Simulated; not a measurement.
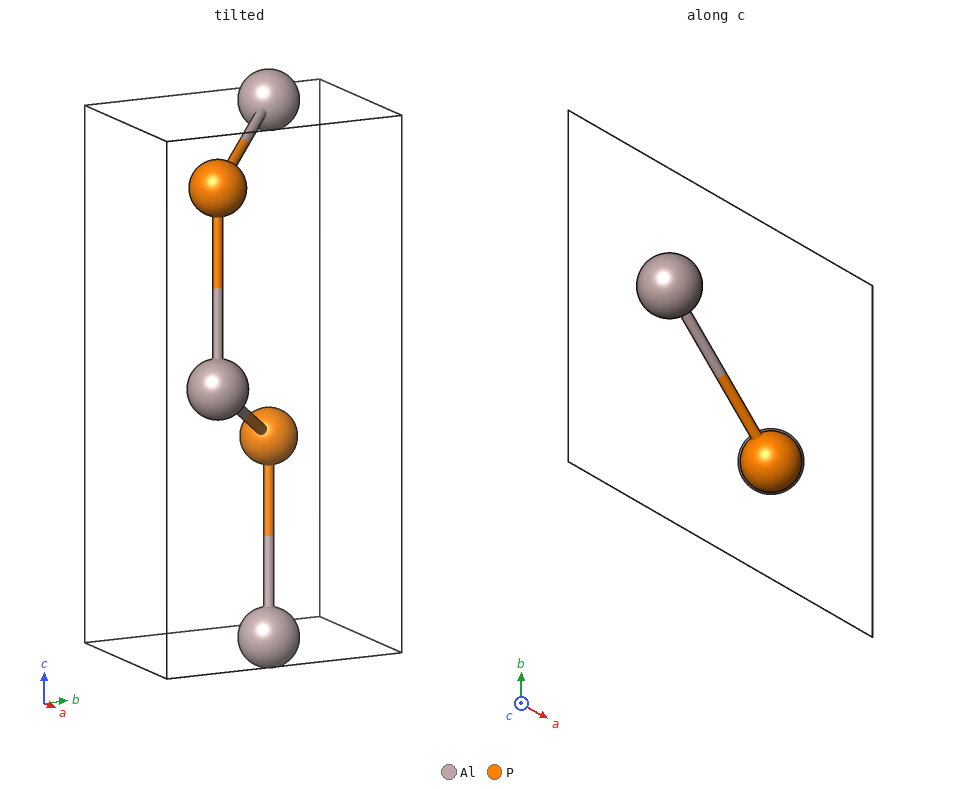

This ball-and-stick model is shown slightly off an axis and along the c axis. The frame is the conventional unit cell; atoms at its boundary are shown with their periodic copies.

> What is the formula unit?

AlP. The cell holds 2 Al, 2 P, counting shared atoms by their share.

> To which lattice type does it belong?

Primitive hexagonal.

> Name the space group.

P6_3mc (No. 186), with Al on 2b and P on 2b.

> Which known structure type is this?

Wurtzite.

The structure was taken from a structure listed in the Materials Project. The cell was then strained or its atoms displaced on purpose. The program was used for an electronic-structure calculation on it.

At this level of theory the cell isn't at rest (compressed, at 17 GPa), so its distances can differ from those at equilibrium, the more so the softer the solid.

Run time: the PBE single point behind this (4 atoms in its input) needed 2.1 s of wall time on 4 threads of Arm Neoverse V1, with a peak memory of 0.39 GiB. The host was shared with other jobs. The program was a development build.
